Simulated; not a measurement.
# In2Ag (I4/mcm): a series of runs, part 2 of 2

Earlier steps stand in the parts before.

## (4) Relaxation of cell and atoms, PBEsol, target pressure 20 GPa, at which the enthalpy is minimised

input.yaml reads:

```yaml
crystal:
  lattice:
    - [-3.4345, 3.4345, 2.802]
    - [3.4345, -3.4345, 2.802]
    - [3.4345, 3.4345, -2.802]
  atoms:
    - { symbol: In, position: [0.342, 0.158, 0.5] }
    - { symbol: In, position: [0.842, 0.342, 0.184] }
    - { symbol: In, position: [0.658, 0.842, 0.5] }
    - { symbol: In, position: [0.158, 0.658, 0.816] }
    - { symbol: Ag, position: [0.25, 0.25, 0.0] }
    - { symbol: Ag, position: [0.75, 0.75, 0.0] }
hamiltonian:
  xc: pbesol
  pseudopotentials: { kind: paw }
kpoints:
  mp_grid: { grid: [6, 6, 6] }
scf:
  occupations: { method: fermi_dirac, width: 0.05 }
output:
  forces: true
  stress: true
  eigenvalues: true
  write_density: true
  write_potential: true
  elf: true
  volumetric_format: npy
relax:
  f_tol: 0.01
  max_steps: 40
  cell: { stress_tol: 0.05, p_target: 20.0 }
```

Potentials or basis: built-in PAW.

Command:

```sh
$ dft run input.yaml --threads 2 --pin off --max-ram 5632MiB --backend cpu --events-out ev --progress --plain --runs-dir out
```

The log of the run:

```text
Warning: RAYON_NUM_THREADS=2 ignored (pool sized by the plan → 2); use --threads N
Engine: dft, x86_64-unknown-linux-gnu
Pseudopotentials: kind: paw
Pseudopotential: In, paw, valence charge 13, recommended cutoff 420 eV (normal), In.paw
Pseudopotential: Ag, paw, valence charge 19, recommended cutoff 420 eV (normal), Ag.paw
Functional definition: PBEsol
  exchange = pbesol_x
  correlation = pbesol_c
Crystal: 6 atoms, lattice volume = 132.207 Å³
Basis set: ecut = 420 eV, 2605 PW (Γ), exchange–correlation on 80×80×80 points (8 copies of the dense FFT grid, shifted against one another)
Bands: 54, of which v1, the nominal top of the filled ones, is band 45 counted from 1 (44 counted from 0)
Symmetry: 16 space group operations
Space group: I4/mcm (ITA 140), of the structure as read, at distance tolerance 5.1e-5 Å
k-points: 30 of 216
Non-local potential: In, projectors of the file, l = 0: 2, l = 1: 2, l = 2: 2, l = 3: 2
Non-local potential: Ag, projectors of the file, l = 0: 3, l = 1: 2, l = 2: 2, l = 3: 1
PAW form: soft (Blöchl's): semilocal exchange-correlation on the pseudo side does not see the compensation charge
PAW frozen core: In, regenerated for the run's functional, and the local potential with it (the file was generated under x = pbe(κ = 0.804, μ = 0.2195149727645171), c = pbe(β = 0.06672455060314922))
PAW frozen core: Ag, regenerated for the run's functional, and the local potential with it (the file was generated under x = pbe(κ = 0.804, μ = 0.2195149727645171), c = pbe(β = 0.06672455060314922))
PAW one-centre angular grid: In, 590 points (default); XC on 64 Gauss nodes
PAW one-centre angular grid: Ag, 590 points (default); XC on 64 Gauss nodes
Initial density: superposition of atomic densities (neutral atoms: chi_scale 0, normalization atom), corrected by the library's trained network
Initial wavefunctions: pseudopotential atomic-orbital guess
Functional: x = pbesol(κ = 0.804, μ = 0.12345679012345678), c = pbesol(β = 0.046)
SCF iter   1: F=—  HF=-37146.586239 eV  |F-HF|=—  |Δ(HF+E_count)|=         —  Δρ=5.67e-3  dr2=3.88e-2  ethr=1.77e-3  ⟨swp⟩=6.3  Hψ=6008  notcnv=0  defer=9
preconditioner: auto → Kerker (q_TF=auto, 2.559 Å⁻¹)  [metal: Δε(μ)=0.092 eV  Ē_g=13.452 eV  σ=0.050 eV  W_gap=0.40  n_scr=34 (ndim 8)  ℏωp=27.8 eV  f_vac=0.000  D(μ)=1.19/eV (n_scr^D=0)]
SCF iter   2: F=—  HF=-37146.574303 eV  |F-HF|=—  |Δ(HF+E_count)|=   1.19e-2  Δρ=1.58e-3  dr2=2.87e-3  ethr=4.31e-5  ⟨swp⟩=3.0  Hψ=3395  notcnv=0  defer=63
SCF iter   3: F=—  HF=-37146.573378 eV  |F-HF|=—  |Δ(HF+E_count)|=   9.24e-4  Δρ=6.19e-4  dr2=4.33e-4  ethr=3.19e-6  ⟨swp⟩=2.0  Hψ=2153  notcnv=0  defer=63
SCF iter   4: F=—  HF=-37146.573283 eV  |F-HF|=—  |Δ(HF+E_count)|=   9.57e-5  Δρ=1.79e-4  dr2=5.57e-5  ethr=4.81e-7  ⟨swp⟩=2.7  Hψ=2878  notcnv=0  defer=63
SCF iter   5: F=—  HF=-37146.573269 eV  |F-HF|=—  |Δ(HF+E_count)|=   1.40e-5  Δρ=4.50e-5  dr2=3.60e-6  ethr=6.19e-8  ⟨swp⟩=2.9  Hψ=2652  notcnv=0  defer=63
SCF iter   6: F=—  HF=-37146.573268 eV  |F-HF|=—  |Δ(HF+E_count)|=   6.85e-7  Δρ=8.53e-6  dr2=1.20e-7  ethr=4.00e-9  ⟨swp⟩=2.3  Hψ=2301  notcnv=0  defer=63
SCF iter   7: F=-37146.573268 eV  HF=-37146.573268 eV  |F-HF|=1.27e-8  |Δ(HF+E_count)|=   1.99e-8  Δρ=2.67e-6  dr2=1.85e-8  ethr=1.11e-10  ⟨swp⟩=12.0  Hψ=10497  notcnv=0
[... 63 lines left out ...]
basis re-selected at this cell: Δ(F+E_penalty+E_count) = +6.584e-3 eV, ΔP = -0.006 GPa vs the last step (what re-selecting the basis moved, of the pressure what is left beyond the Pulay correction that the steps carried, after the strain that the cell walked since its last selection, with what the two solves' SCF thresholds leave and, on support functions, any second-order correction that the steps lacked; it is no measure of the basis error at this ecutwfc). The dense FFT grid was sized anew with the basis: this SCF ran on 36×36×36 points, the steps before it on 40×40×40, so part of this shift can come from that change (see relax.cell in the input reference). This SCF's stress stands 5.55e-3 GPa from its target on what of the cell is left free (relax.cell.stress_tol is 5.00e-2 GPa) and its largest allowed force component is 3.82e-4 eV/Å (relax.f_tol is 1.00e-2 eV/Å): within both
SCF converged after 6 iterations
Free energy (F): -37145.491281 eV
Harris-Foulkes:  -37145.491281 eV  (|F-HF|=2.18e-11)
Internal energy: -37145.482177 eV  (E = F + TS)
E sigma→0 (E₀):  -37145.486729 eV
Entropy (-TS):   -0.009104 eV (-1.517 meV/atom)
Fermi energy:    16.287941 eV
--- Per-component energies (eV) ---
  E_band       = -357.913839
  E_kinetic    = 2044.374582
  E_local      = -8865.233910  (includes V_loc(G=0)·N_el)
  E_nonlocal   = 1632.900082
  E_hartree    = 3868.259087
  E_xc         = -1234.185808
  E_vxc        = -885.120135  (∫ρ·V_xc dr)
  E_paw        = -23997.748630  (= ΣΔE_a)
  E_vpaw       = -2021.353572  (= ΣTr[D̂ρ^β])
  E_aug_tail   = 0.000670  (compensation charges beyond the density's cutoff)
  E_ewald      = -10595.437338
  E_core_change = 1.589088  (= ΣΔE_core)
  E_smearing   = -0.009104  (= −TS)
  E_closure    = 0.000000  (closes the sum)
  Σ components = -37145.491281   (vs F -37145.491281, Δ=0.00e0)
--- Forces (eV/Å), atoms counted from 1 ---
  atom   1  In    -0.00038185     0.00038185     0.00000000
  atom   2  In     0.00038185     0.00038185    -0.00000000
  atom   3  In     0.00038185    -0.00038185    -0.00000000
  atom   4  In    -0.00038185    -0.00038185     0.00000000
  atom   5  Ag     0.00000000     0.00000000    -0.00000000
  atom   6  Ag    -0.00000000    -0.00000000     0.00000000
  max |Σ_I F_I| component: 1.39e-17 eV/Å
--- Stress (GPa, compression-positive) ---
       19.994445       0.000000       0.000000
        0.000000      19.994445      -0.000000
        0.000000      -0.000000      19.996155
  P = ⅓ Tr σ = 19.9950 GPa (199.950 kbar)
--- Band table (eV; the first three rows and the last of 30) ---
  k-point 0: bands = ["-77.0438", "-77.0221", "-40.6567", "-40.5499", "-40.5499", "-40.5261", "-40.5261", "-40.4085", "1.2691", "1.3215", "1.3675", "1.3675", "1.3914", "1.4262", "1.4936", "1.5883", "1.6094", "1.6094", "1.6524", "1.6524", "1.7207", "1.7384", "1.7672", "1.7672", "1.8550", "1.8550", "1.8661", "1.8801", "5.1736", "8.8525", "8.9718", "8.9718", "9.0414", "10.0174", "10.3073", "10.7251", "11.4244", "11.4244", "11.7218", "13.4152", "13.4152", "14.4007", "14.6327", "15.0642", "15.4457", "15.4457", "15.8056", "16.9575", "17.1589", "17.1589", "19.4376", "22.4479", "22.5502", "22.6417"]
  k-point 1: bands = ["-77.0438", "-77.0221", "-40.6568", "-40.5500", "-40.5499", "-40.5261", "-40.5261", "-40.4085", "1.2466", "1.2948", "1.3720", "1.3825", "1.3932", "1.4353", "1.5181", "1.5639", "1.5857", "1.6117", "1.6348", "1.6611", "1.6793", "1.7608", "1.7732", "1.7881", "1.8320", "1.8720", "1.8943", "1.9009", "5.4008", "8.8127", "8.9455", "9.0487", "9.0618", "9.9815", "10.3683", "10.6540", "11.4107", "11.4238", "11.5973", "11.7507", "13.6777", "14.3619", "14.3766", "14.6793", "15.1329", "15.6591", "17.3433", "17.6112", "18.0637", "18.1235", "19.8453", "20.4178", "20.6566", "24.8276"]
  k-point 2: bands = ["-77.0438", "-77.0220", "-40.6568", "-40.5502", "-40.5498", "-40.5261", "-40.5261", "-40.4085", "1.2049", "1.3240", "1.3581", "1.3621", "1.3777", "1.4247", "1.5258", "1.5560", "1.6009", "1.6019", "1.6126", "1.6443", "1.7119", "1.7492", "1.7729", "1.7896", "1.7966", "1.9146", "1.9258", "1.9499", "6.0814", "8.3841", "8.9098", "8.9628", "9.2203", "9.9156", "10.4746", "10.4829", "10.5097", "11.3775", "11.4003", "11.4598", "13.4398", "13.8460", "14.2658", "14.4870", "15.1052", "15.9819", "18.1649", "18.2719", "19.3968", "19.9537", "20.4052", "20.9741", "21.0978", "23.9406"]
  k-point 29: bands = ["-77.0438", "-77.0220", "-40.6570", "-40.5502", "-40.5502", "-40.5261", "-40.5261", "-40.4085", "1.2146", "1.2494", "1.2511", "1.4613", "1.4760", "1.4760", "1.4795", "1.4795", "1.5199", "1.5669", "1.5669", "1.6175", "1.6515", "1.7420", "1.7457", "1.8392", "1.9701", "1.9701", "1.9713", "1.9713", "8.1084", "8.5285", "9.2710", "9.2710", "9.3462", "9.3462", "10.0570", "10.3417", "10.4104", "10.5669", "10.7795", "11.3279", "11.3731", "11.3731", "11.7752", "14.0298", "18.7812", "19.0151", "19.9912", "19.9912", "20.5180", "20.8569", "20.8569", "22.3743", "23.6094", "23.6094"]
--- Relaxed structure (5 steps of the walk, 5 accepted, 1 SCFs on fresh bases) ---
  F+E_penalty+E_count = -37145.49128106 eV   max|allowed force component| = 3.818e-4 eV/Å   (the final SCF, on the basis selected at the relaxed cell)
  cell:  # Å, volume = 108.8253 Å³
    - [-3.2159638011527174, 3.2159638011527174, 2.6305562667427926]
    - [3.2159638011527174, -3.2159638011527174, 2.6305562667427926]
    - [3.2159638011527174, 3.2159638011527174, -2.6305562667427926]
  atoms:
    - { symbol: In, position: [0.3467023507832654, 0.15329764921673467, 0.5] }
    - { symbol: In, position: [0.8467023507832654, 0.3467023507832655, 0.19340470156653072] }
    - { symbol: In, position: [0.6532976492167348, 0.8467023507832654, 0.5] }
    - { symbol: In, position: [0.1532976492167346, 0.6532976492167348, 0.8065952984334694] }
    - { symbol: Ag, position: [0.25, 0.25, 8.41812721879374e-20] }
    - { symbol: Ag, position: [0.7500000000000001, 0.7500000000000001, 8.418127218793738e-20] }
```

Wall time 21 s (2 threads of Intel Xeon 6975P-C (Granite Rapids), shared host); peak memory 0.59 GiB.

Results:

| Quantity | Value |
| --- | --- |
| Free energy | -37145.4913 eV |
| Relaxed volume | 18.14 Å³/atom |
| Relaxed cell | a = 5.254 Å, b = 5.254 Å, c = 5.254 Å, α = 104.52°, β = 104.52°, γ = 119.91° |
| Space group after relaxing | I4/mcm (No. 140) |
| Energy change on relaxing (the enthalpy is what falls) | +180.3 meV/atom |
| Ionic steps | 6 |
| Pressure after relaxing | 20.0 GPa |
| Band gap on the k mesh | none (metal or under the smearing width) |

The path:
```tsv
step	energy change (eV)	largest force (eV/Å)	volume (Å³)
1	0.0000	0.1554	132.21
2	0.5679	0.2176	113.88
3	1.3749	0.1906	106.65
4	1.0687	0.0028	108.88
5	1.0754	0.0004	108.83
6	1.0820	0.0005	108.83
```

Final structure:
```
In Ag
1.0
    -3.21596    3.21596    2.63056
     3.21596   -3.21596    2.63056
     3.21596    3.21596   -2.63056
In Ag
4 2
Direct
  0.34670 0.15330 0.50000
  0.84670 0.34670 0.19340
  0.65330 0.84670 0.50000
  0.15330 0.65330 0.80660
  0.25000 0.25000 0.00000
  0.75000 0.75000 0.00000
```

Axes a, b and c in the maps are those of the conventional cell.

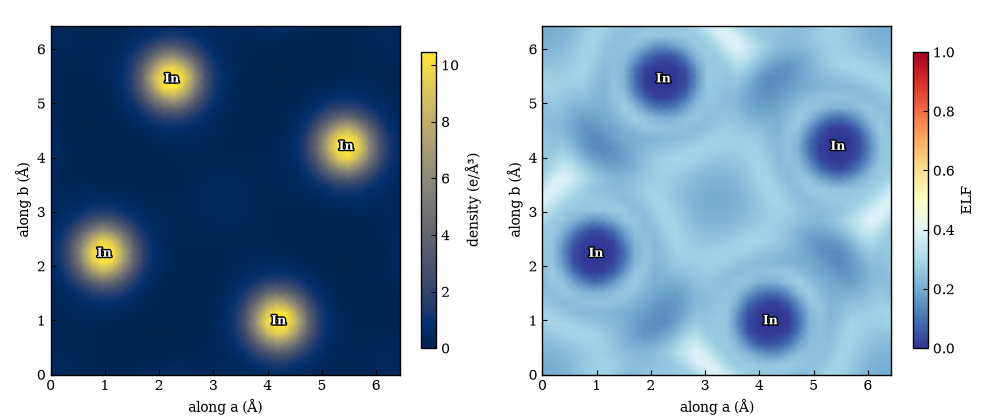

Density (left) and ELF (right) in the ab plane at z = 0.000 (fractional), which holds In. Only atoms in the plane are labelled; the density scale stops at 10.46 e/Å³. Both are smooth pseudo-fields of the valence electrons: close to the nuclei they are not physical.

Caveat: the volume moved by over 15 % within the run, which can make the end points rough; the plane-wave basis is chosen anew once the cell has moved, so the energies of steps on either side of that aren't comparable. Zero-point motion and thermal expansion aren't in these numbers.

## (5) Relaxation of cell and atoms, PBEsol, target pressure 30 GPa, at which the enthalpy is minimised

input.yaml, as its differences from that of step 4:

```diff
@@ -23,6 +23,2 @@
   eigenvalues: true
-  write_density: true
-  write_potential: true
-  elf: true
-  volumetric_format: npy
 relax:
@@ -30,2 +26,2 @@
   max_steps: 40
-  cell: { stress_tol: 0.05, p_target: 20.0 }
+  cell: { stress_tol: 0.05, p_target: 30.0 }
```

Command:

```sh
$ dft run input.yaml --threads 2 --pin off --max-ram 5632MiB --backend cpu --events-out ev --progress --plain --runs-dir out
```

Run time: 22 s. Hardware: 2 threads of Intel Xeon 6975P-C (Granite Rapids), shared host; peak memory 0.6 GiB.

The run converged. Its results:

```yaml
Free_energy: -37144.6203 eV
Relaxed_volume: 17.20 Å³/atom
Relaxed_cell: a = 5.161 Å, b = 5.161 Å, c = 5.161 Å, α = 104.56°, β = 104.56°, γ = 119.81°
Space_group_after_relaxing: I4/mcm (No. 140)
Energy_change_on_relaxing_the_enthalpy_is_what_falls: +325.5 meV/atom
Ionic_steps: 7
Pressure_after_relaxing: 30.0 GPa
Band_gap_on_the_k_mesh: none (metal or under the smearing width)
```

Step by step:
```tsv
step	energy change (eV)	largest force (eV/Å)	volume (Å³)
1	0.0000	0.1554	132.21
2	0.5847	0.2772	113.75
3	3.1941	0.4825	97.74
4	1.8797	0.0272	103.54
5	1.9428	0.0136	103.20
6	1.9448	0.0002	103.19
7	1.9530	0.0000	103.19
```

Final structure:
```
CELL_PARAMETERS angstrom
-3.15734 3.15734 2.58774
3.15734 -3.15734 2.58774
3.15734 3.15734 -2.58774
ATOMIC_POSITIONS crystal
In 0.34698 0.15302 0.50000
In 0.84698 0.34698 0.19395
In 0.65302 0.84698 0.50000
In 0.15302 0.65302 0.80605
Ag 0.25000 0.25000 0.00000
Ag 0.75000 0.75000 0.00000
```

Levels at points of the mesh, in eV from the Fermi level:
| k point | band 41 | band 42 | band 43 | band 44 | band 45 | band 46 | band 47 | band 48 | band 49 | band 50 |
| --- | --- | --- | --- | --- | --- | --- | --- | --- | --- | --- |
| (0.00, 0.00, 0.00) | -2.98 | -1.83 | -1.70 | -1.34 | -0.95 | -0.95 | -0.47 | 0.66 | 1.05 | 1.05 |
| (0.00, 0.00, -0.50) | -3.30 | -2.98 | -1.99 | -1.34 | -1.32 | -0.14 | 1.14 | 2.08 | 4.85 | 5.72 |
| (0.00, -0.50, 0.00) | -3.55 | -3.55 | -3.12 | -3.12 | 0.58 | 0.58 | 3.99 | 3.99 | 4.56 | 4.56 |
| (-0.50, -0.50, -0.50) | -5.09 | -5.07 | -4.65 | -2.31 | 2.63 | 2.85 | 3.78 | 3.78 | 4.41 | 4.84 |

Caveat: the volume moved by over 15 % within the run, which can make the end points rough; the plane-wave basis is chosen anew once the cell has moved, so the energies of steps on either side of that aren't comparable. Zero-point motion and thermal expansion aren't in these numbers.

## (6) The runs side by side

```csv
cell,target pressure (GPa),gap on the mesh (eV),pressure (GPa)
relaxed to 5 GPa,5,none,5.0
relaxed to 10 GPa,10,none,10.0
relaxed to 20 GPa,20,none,20.0
relaxed to 30 GPa,30,none,30.0
```

Alike in all rows: task relaxation of cell and atoms; level PBEsol; potentials or basis built-in PAW; no spin polarisation; k mesh 6 × 6 × 6; cutoff (eV) 420; smearing fermi-dirac 0.05 eV.

Caveats: the plane-wave basis is chosen anew once the cell has moved, so the energies of steps on either side of that aren't comparable; the volume moved by over 15 % within the run, which can make the end points rough (some runs).

Total energies depend on the potentials used, so only differences within one code and one set of settings carry meaning.
